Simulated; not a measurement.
**Run report: Ni, geometry relaxation (part 2 of 2)**

Ni (slab, 4 atoms in the cell); DFT PBEsol, scalar-relativistic, plane waves, PAW, spin-polarised; cutoff 420 eV, 12×12×1 k-mesh, Gaussian smearing of 0.1 eV, collinear spins. The structure derives from an entry of the Crystallography Open Database. The input holds or restrains some coordinates. It belongs to a series of runs on one base structure; here: clean slab, lower half held.

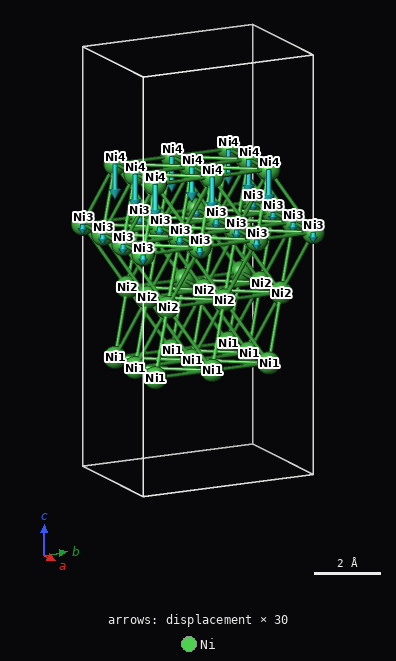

The starting structure with the displacements as teal arrows, magnified 30 times (ball-and-stick view of the 3 × 3 repeat of the cell, with the vacuum cut short, seen slightly off an axis). The energy falls by 2.6 meV per cell of the calculation in 2 geometry steps. The largest force component left free by the constraints goes from 0.17 to 0.0024 eV/Å. Ni4 moves most: 0.037 Å. The cell stays as it was. Among the contacts that change: Ni3–Ni4 2.449 → 2.427 Å, Ni2–Ni3 2.449 → 2.440 Å. (Atoms are counted from 1 in the order of the input.)

```
WARN: The output density's exchange-correlation potential varies sharply where the density is thin. Do not read a vacuum level from v_tot or v_xc, or from such a field of the output density. On a cell that repeats whose density bears no net charge and no dipole along the vacuum's axis use v_es (v_loc + v_h of the components); under efield.dipole_correction with no amplitude use v_es + v_field, which holds any external_charges[].barrier, or the levels of the report's work_function block, which leave it out; under a non-zero efield.amplitude the vacuum is tilted and has no level; on a cell that repeats and bears such a dipole with no correction it is tilted too, and efield.dipole_correction with no amplitude gives each side of its ramp a level where efield: is served; in a cell that repeats whose density bears a net charge (total_charge, or a fill off its count) it is curved and has none; of a slab under crystal.periodic whose density bears no net charge use v_es, which has a level on each side, short of where the two are joined; of another it falls or rises all the way out and has none; of a slab beside external_charges read slab_vacuum_level instead, which it has where they leave it neutral. The grid or the basis barely resolves most such structure, and the values can differ between equally converged runs; as a rule a tighter scf.convergence.dr2_threshold does not remove it. Where the density itself ripples (under the LDA too) a higher basis.ecutwfc lessens it. The files hold the spikes' plane waves up to the density's cutoff. Files: v_tot_of_output_density and the like, and their columns of v_z.tsv (output.write_potential); v_xc_of_output_density and the like, and their columns of v_comp_z.tsv (output.write_potential_components). Measured: with its Gaussian average of σ = 0.25 Å subtracted twice, the exchange-correlation potential is over 0.1 eV at 70 of the grid points where the equally averaged density (valence and model cores) is under 1e-3 e/Å³, and 0.794 eV at the most among them, at an averaged density of 4.0e-9 e/Å³. See output.write_potential in the manual, Limitations
SCF converged after 12 iterations
Magnetization: 2.6400 μB (37.3200 up, 34.6800 down)
Absolute magnetization: 3.0239 μB (∫|ρ↑−ρ↓|, with the PAW one-centre terms)
Spin contamination: 0.0344 ħ² per cell (⟨S²⟩ above its minimum at these occupations)
Per-site moments (μB) at R_I (Å): [(0.6676746545628233, 1.010136957806256), (0.7284722988555393, 1.0063634814026243), (0.7293408928134615, 1.0013217341788088), (0.675399140010932, 1.0013217341788088)]
Free energy (F): -23218.395216 eV
Harris-Foulkes:  -23218.395216 eV  (|F-HF|=1.51e-8)
Internal energy: -23218.355352 eV  (E = F + TS)
E sigma→0 (E₀):  -23218.375284 eV
Entropy (-TS):   -0.039863 eV (-9.966 meV/atom)
Fermi energy:    3.275192 eV
Dipole field:    D = 0.000369 V/Å  (p = 0.000243 e·Å, saw-weighted, corrected)
Work function:   Φ+ = 5.2415 eV   Φ− = 5.2499 eV
Levels:          The Fermi level and band energies are counted from a zero that moves with the ramp; work functions are not
--- Per-component energies (eV) ---
  E_band       = -2201.281021
  E_kinetic    = 1130.106472
  E_local      = -165423.075228  (includes V_loc(G=0)·N_el)
  E_nonlocal   = 2548.250369
  E_hartree    = 81036.904771
  E_xc         = -336.382063
  E_vxc        = -435.247009  (∫ρ·V_xc dr)
  E_paw        = -6380.615337  (= ΣΔE_a)
  E_vpaw       = -2095.144667  (= ΣTr[D̂ρ^β])
  E_aug_tail   = 0.002001  (compensation charges beyond the density's cutoff)
  E_efield     = 0.000000  (sawtooth field / dipole correction)
  E_vefield    = 0.000323  (∫n·V_field dr)
  E_ewald      = 64205.664507
  E_core_change = 0.789155  (= ΣΔE_core)
  E_smearing   = -0.039863  (= −TS)
  E_closure    = -0.000000  (closes the sum)
  Σ components = -23218.395216   (vs F -23218.395216, Δ=0.00e0)
--- Forces (eV/Å), atoms counted from 1 ---
  atom   1  Ni     0.00000000    -0.00000000     0.15861961
  atom   2  Ni    -0.00000000     0.00000000    -0.15995145
  atom   3  Ni     0.00000000     0.00000000    -0.00100204
  atom   4  Ni    -0.00000000    -0.00000000     0.00236194
  max |Σ_I F_I| component: 2.81e-5 eV/Å
--- Band table (eV; the first three rows and the last of 38) ---
  k-point 0 ↑: bands = ["-100.2613", "-100.2346", "-99.8811", "-99.8566", "-60.8790", "-60.7430", "-60.6629", "-60.6629", "-60.6407", "-60.6407", "-60.3643", "-60.3643", "-60.3443", "-60.3443", "-60.2793", "-60.2467", "-5.7630", "-4.3222", "-2.6139", "-1.9493", "0.5287", "0.6334", "0.7152", "0.7152", "0.7296", "0.7296", "0.9789", "1.0548", "1.0548", "1.1094", "1.1094", "1.8998", "1.8998", "2.0743", "2.0743", "2.5065", "2.5065", "2.5359", "2.6638", "2.6638", "3.4300", "8.2876", "8.2977", "9.3058", "9.9678"]
  k-point 1 ↑: bands = ["-100.2591", "-100.2330", "-99.8792", "-99.8547", "-60.8753", "-60.7447", "-60.6747", "-60.6667", "-60.6542", "-60.6436", "-60.3775", "-60.3676", "-60.3575", "-60.3475", "-60.2779", "-60.2453", "-5.5177", "-4.0899", "-2.3993", "-1.7708", "0.4088", "0.4557", "0.6294", "0.7968", "0.8187", "0.8298", "0.8904", "0.9805", "1.1190", "1.1470", "1.2061", "1.8269", "1.8424", "1.9322", "2.0919", "2.1309", "2.2795", "2.5023", "2.6670", "3.2777", "4.2480", "8.4970", "8.5335", "9.5399", "10.1585"]
  k-point 2 ↑: bands = ["-100.2532", "-100.2286", "-99.8741", "-99.8496", "-60.8654", "-60.7534", "-60.7036", "-60.6898", "-60.6769", "-60.6515", "-60.4134", "-60.3934", "-60.3765", "-60.3564", "-60.2741", "-60.2414", "-4.8085", "-3.4357", "-1.8297", "-1.3071", "0.0496", "0.2333", "0.3853", "0.7571", "0.8137", "0.8495", "0.9608", "1.1073", "1.1292", "1.3714", "1.4736", "1.5320", "1.6266", "1.8097", "1.9159", "2.1071", "2.4913", "2.6434", "2.6740", "4.1758", "5.5820", "9.1151", "9.2407", "10.2414", "10.7336"]
  k-point 18 ↓: bands = ["-99.3114", "-99.2974", "-99.0140", "-98.9986", "-59.9418", "-59.9409", "-59.9377", "-59.8947", "-59.8609", "-59.8486", "-59.6847", "-59.6783", "-59.6730", "-59.6673", "-59.4526", "-59.4294", "-0.1200", "-0.0585", "-0.0345", "-0.0227", "0.0411", "0.3205", "0.5141", "1.0305", "1.0432", "1.5547", "1.5662", "1.6265", "1.6437", "2.3488", "2.5820", "2.6008", "3.1827", "3.3316", "3.3318", "3.3456", "8.4977", "8.7487", "8.7614", "9.5597", "9.5699", "10.6872", "11.4913", "11.5201", "12.9494"]
--- Relaxed structure (3 steps of the walk, 3 accepted, 0 SCFs on fresh bases) ---
  F+E_penalty+E_count = -23218.39521563 eV   max|allowed force component| = 2.362e-3 eV/Å
  atoms:
    - { symbol: Ni, position: [0.6666666666666666, 0.3333333333333333, 0.3695917027000001] }
    - { symbol: Ni, position: [0.3333333333333333, 0.6666666666666667, 0.4565305676] }
    - { symbol: Ni, position: [-2.371672219644675e-17, -1.8503717076008853e-17, 0.5429818205944222] }
    - { symbol: Ni, position: [0.6666666666666666, 0.3333333333333333, 0.6287801276338697] }
--- Löwdin populations: 4 sites ---
  site symbol       q [e]    m [muB]
     0     Ni     17.8037     0.6587
     1     Ni     17.7633     0.7208
     2     Ni     17.7631     0.7219
     3     Ni     17.8032     0.6661
  spilling = 0.012037 (of n_electrons = 72.000000)
```

File populations.tsv
```
# site	symbol	l	j	q_up	q_dn
# orbitals = lowdin
# n_electrons = 72.000000
# spilling = 0.012037
0	Ni	0_3S	-	0.998340	0.998403
0	Ni	0_4S	-	0.474983	0.493485
0	Ni	1_3P	-	2.998874	2.998848
0	Ni	2_3D	-	4.759032	4.081771
1	Ni	0_3S	-	0.997773	0.997852
1	Ni	0_4S	-	0.469847	0.480499
1	Ni	1_3P	-	2.999021	2.998981
1	Ni	2_3D	-	4.775430	4.043896
2	Ni	0_3S	-	0.997735	0.997815
2	Ni	0_4S	-	0.470128	0.480110
2	Ni	1_3P	-	2.999017	2.998975
2	Ni	2_3D	-	4.775621	4.043700
3	Ni	0_3S	-	0.998308	0.998372
3	Ni	0_4S	-	0.475081	0.493030
3	Ni	1_3P	-	2.998854	2.998819
3	Ni	2_3D	-	4.762407	4.078301
```

Trajectory as extended XYZ (Å, eV, eV/Å), 3 frames, from step=1 to step=3
```
4
Lattice="2.4488 0.0000 0.0000 -1.2244 2.1207 0.0000 0.0000 0.0000 22.9984" Properties=species:S:1:pos:R:3:forces:R:3 step=1 energy=-23218.39262
Ni    1.2244    0.7069    8.5000    0.0000   0.0000   0.1651
Ni    0.0000    1.4138   10.4995    0.0000   0.0000  -0.0888
Ni    0.0000    0.0000   12.4989    0.0000   0.0000   0.0888
Ni    1.2244    0.7069   14.4984    0.0000   0.0000  -0.1652
4
Lattice="2.4488 0.0000 0.0000 -1.2244 2.1207 0.0000 0.0000 0.0000 22.9984" Properties=species:S:1:pos:R:3:forces:R:3 step=2 energy=-23218.39430
Ni    1.2244    0.7069    8.5000    0.0000   0.0000   0.1623
Ni    0.0000    1.4138   10.4995    0.0000   0.0000  -0.1181
Ni    0.0000    0.0000   12.4941    0.0000   0.0000   0.0555
Ni    1.2244    0.7069   14.4830    0.0000   0.0000  -0.0996
4
Lattice="2.4488 0.0000 0.0000 -1.2244 2.1207 0.0000 0.0000 0.0000 22.9984" Properties=species:S:1:pos:R:3:forces:R:3 step=3 energy=-23218.39522
Ni    1.2244    0.7069    8.5000    0.0000   0.0000   0.1586
Ni    0.0000    1.4138   10.4995    0.0000   0.0000  -0.1600
Ni    0.0000    0.0000   12.4877    0.0000   0.0000  -0.0010
Ni    1.2244    0.7069   14.4609    0.0000   0.0000   0.0024
```

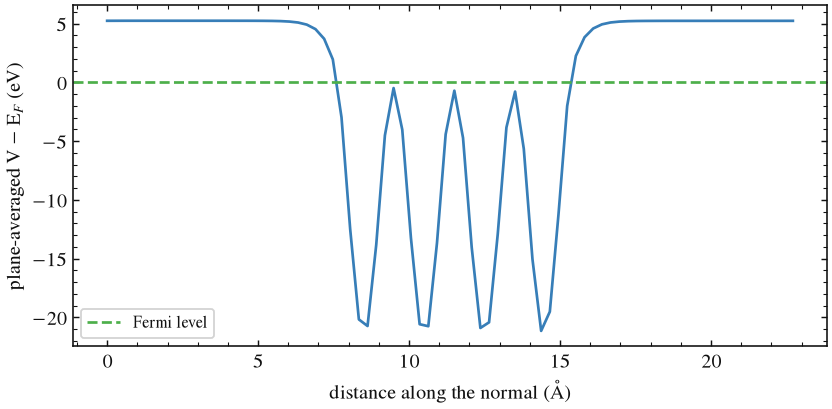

Plane average of the electrostatic potential energy of an electron across the cell, from the Fermi level. The vacuum level lies 5.24 eV above the Fermi level.

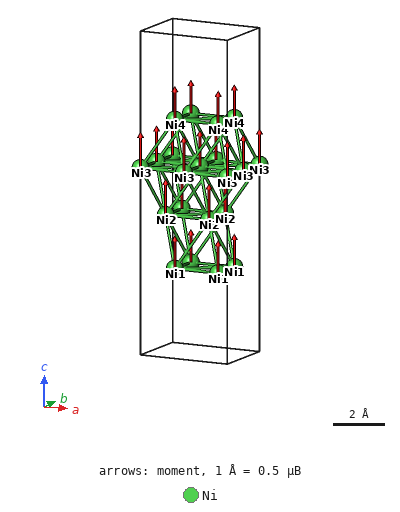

Magnetic moments of the sites as red arrows (ball-and-stick view of the 2 × 2 repeat of the cell, with the vacuum cut short, seen slightly off an axis; atoms are numbered from 1 in the order of the input); small moments hardly show. The run is collinear, so the axis drawn is arbitrary. Site moments: Ni2, Ni3 (0.73 μB); Ni4 (0.68 μB); Ni1 (0.67 μB). They are counted near the atoms and needn't add up to the moment of the cell.

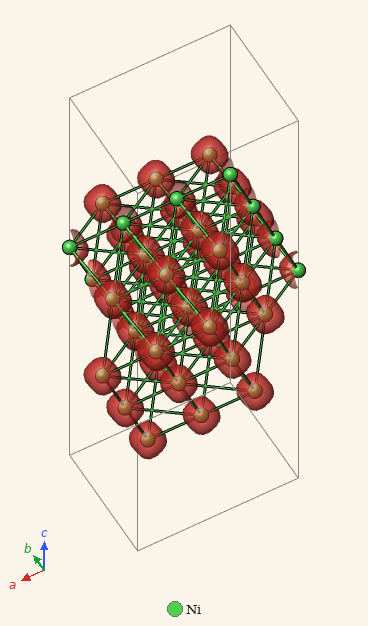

Isosurfaces of the magnetisation density (up minus down) at +0.2 (red) and −0.2 e/Å³ (blue), seen at an oblique angle. Sticks mark near contacts. The cell of the calculation (4 atoms) carries 2.6 μB net. Only one sign reaches the isovalue. The plotted fields are those of the smooth pseudo-waves, so they aren't physical inside the PAW spheres.

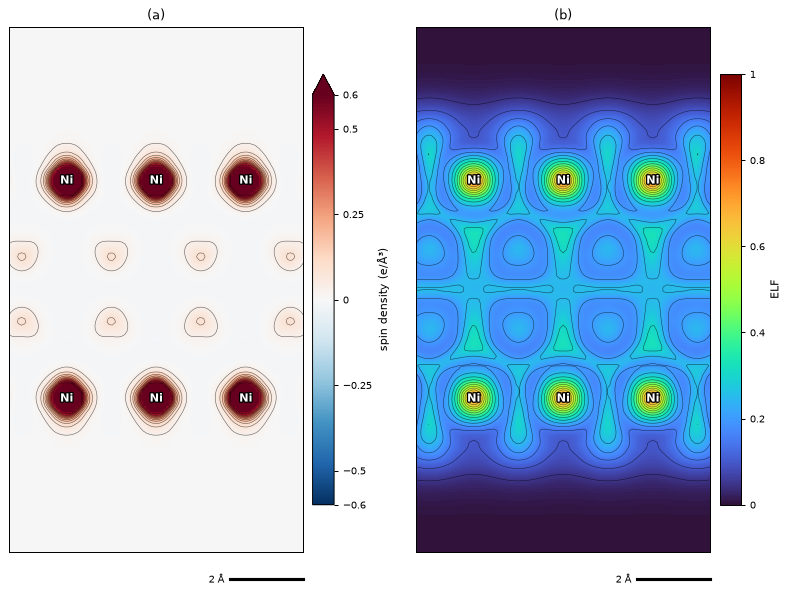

(a) spin density (up minus down); (b) electron localisation function on the (010) plane of the calculation cell, a cut from vacuum to vacuum. Ni–Ni (2.45 Å): the ELF is about 0.25 at the midpoint; no localised pair between them. The strong features right at Ni lie inside the PAW spheres (semicore, d or f shells) and say nothing about bonding. The cell of the calculation (4 atoms) carries 2.6 μB net.

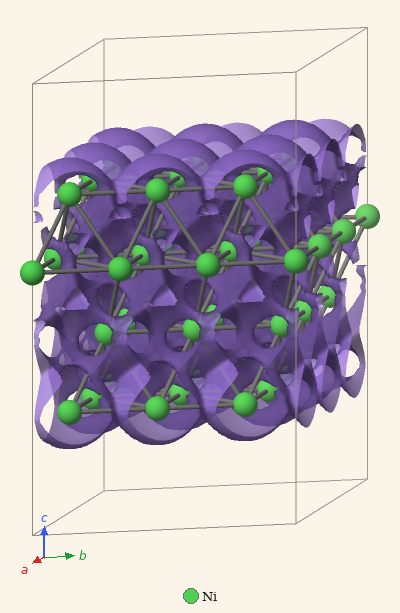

Isosurface of the valence pseudo-density at 0.3 e/Å³ (purple), seen slightly off an axis. Sticks mark near contacts. At this value the density is joined into sheets; it holds about 95 % of the electrons treated as valence (semicore included). On the grid the lowest density along these lines, outside the cores, is 0.36 e/Å³ (Ni–Ni, 2.43 Å).

The run was set up as follows.

The input
```yaml
crystal:
  lattice:
    - [2.4488168674, 0.0, 0.0]
    - [-1.2244084337, 2.1207376164, 0.0]
    - [0.0, 0.0, 22.9983517986]
  atoms:
    - { symbol: Ni, position: [0.6666666667, 0.3333333333, 0.3695917027], spin: 0.73 }
    - { symbol: Ni, position: [0.3333333333, 0.6666666667, 0.4565305676], spin: 0.73 }
    - { symbol: Ni, position: [0.0, 0.0, 0.5434694324], spin: 0.73 }
    - { symbol: Ni, position: [0.6666666667, 0.3333333333, 0.6304082973], spin: 0.73 }
basis:
  ecutwfc: 420
kpoints:
  mp_grid: { grid: [12, 12, 1] }
hamiltonian:
  xc: pbesol
scf:
  occupations: { method: gaussian, width: 0.1 }
output:
  forces: true
  eigenvalues: true
  populations: true
  write_density: true
  write_potential: true
  elf: true
  volumetric_format: npy
magnetization:
  spin_polarized: true
relax:
  adjacent_minimum: "off"
  f_tol: 0.03
  max_steps: 70
  constraints: [{ sites: [0, 1] }]
efield:
  axis: 3
  dipole_correction: true
  ramp_width: 0.04
```

Command:
```bash
dft run input.yaml --threads 2 --pin off --max-ram 5120MiB --backend cpu --events-out ev --progress --plain --runs-dir out
```

Summary

```json
{"quantity": "outcome", "value": "converged under the restraints of the input"}
{"quantity": "electrons treated", "value": "72"}
{"quantity": "free energy", "value": "−23218.3952 eV"}
{"quantity": "work function, top face", "value": "5.24 eV"}
{"quantity": "work function, bottom face", "value": "5.25 eV"}
{"quantity": "Fermi energy", "value": "3.275 eV"}
{"quantity": "gap on the k-point mesh", "value": "none (metallic)"}
{"quantity": "net moment of the cell", "value": "2.64 μB"}
{"quantity": "integrated absolute moment", "value": "3.02 μB"}
{"quantity": "final volume", "value": "119.44 Å³"}
{"quantity": "work function (upper face)", "value": "5.24 eV"}
{"quantity": "largest force (length of the vector) at the end, held atoms and coordinates included", "value": "0.160 eV/Å"}
{"quantity": "hardware", "value": "2 threads of Intel Xeon (Granite Rapids), 16 GiB of memory available, shared host"}
{"quantity": "wall time", "value": "22 s (CPU time 44 s)"}
{"quantity": "peak memory", "value": "0.53 GiB"}
```

Warnings of the run: the exchange-correlation potential is rough where the density is thin.
